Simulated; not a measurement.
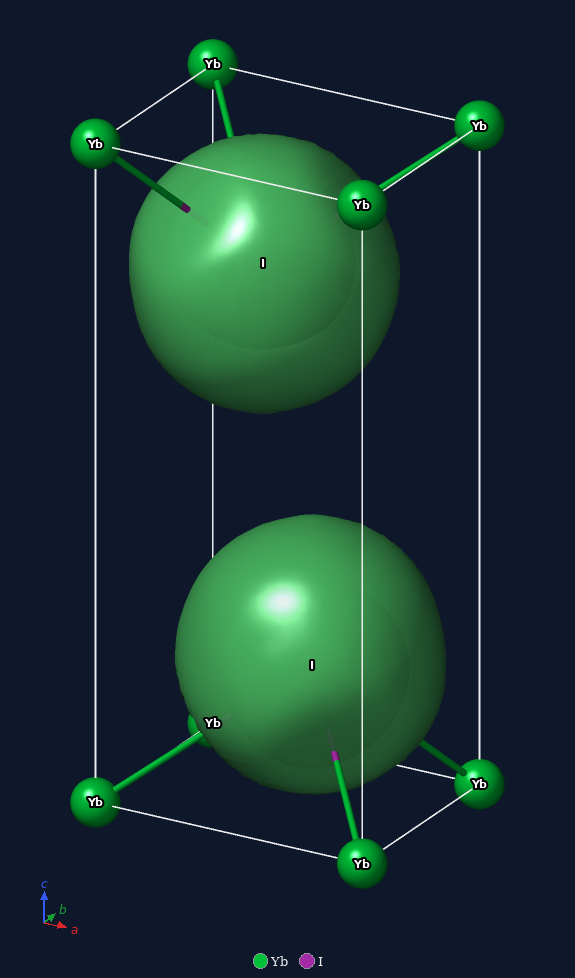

YbI2. Isosurface of the ELF at 0.7 (green), seen slightly off an axis. Core shells and regions of very low density are left out. Sticks mark near contacts.

Space group P-3m1; a cell that goes back to a database of computed crystals (as listed there, or changed since), not necessarily the ambient phase; no Hubbard U on the f states and no spin–orbit coupling; the program warned that a starting moment wasn't kept; spin-polarised, but the moments vanished.

These are results of Kohn-Sham DFT of a periodic cell, r2SCAN, built-in PAW, not measurements.

In a PAW calculation such maps are meaningful between the atoms, not at the nuclei.

```cif
data_structure
_symmetry_space_group_name_H-M 'P 1'
_symmetry_Int_Tables_number 1
_cell_length_a 4.4349
_cell_length_b 4.4349
_cell_length_c 7.5930
_cell_angle_alpha 90.000
_cell_angle_beta 90.000
_cell_angle_gamma 120.000
_cell_volume 129.34
loop_
_atom_site_label
_atom_site_type_symbol
_atom_site_fract_x
_atom_site_fract_y
_atom_site_fract_z
_atom_site_occupancy
Yb1 Yb 0.00000 0.00000 0.00000 1
I1 I 0.66667 0.33333 0.23088 1
I2 I 0.33333 0.66667 0.76912 1
```

**Describe the localisation domains.**

The surface consists of two regions wrapped around I (the valence shell of each), counted in one cell of 3 atoms. Any copies at cell faces, edges or corners count once.

Values along some short contacts:
Yb–I (3.10 Å): the ELF peaks at about 0.75 in the valence shell of I, 1.2 Å from its nucleus, and drops to about 0.10 between the two atoms; no localised pair shows between them.

**Does the calculation make it a metal, or give it a gap?**

It is gapped, with a Kohn–Sham gap of 1.0 eV at the computed k-points (the band edges may lie off the mesh, which would make the gap smaller).

Cost: a run of the r2SCAN single point behind this (3 atoms in its input) took 45 s of wall time on 2 threads of Intel Xeon at 2.7 GHz, with a peak memory of 0.96 GiB. The command was `dft run input.yaml --threads 2 --pin off --max-ram 5632MiB --backend cpu --events-out ev --progress --plain --runs-dir out`. The host was shared with other jobs. The program was a development build.
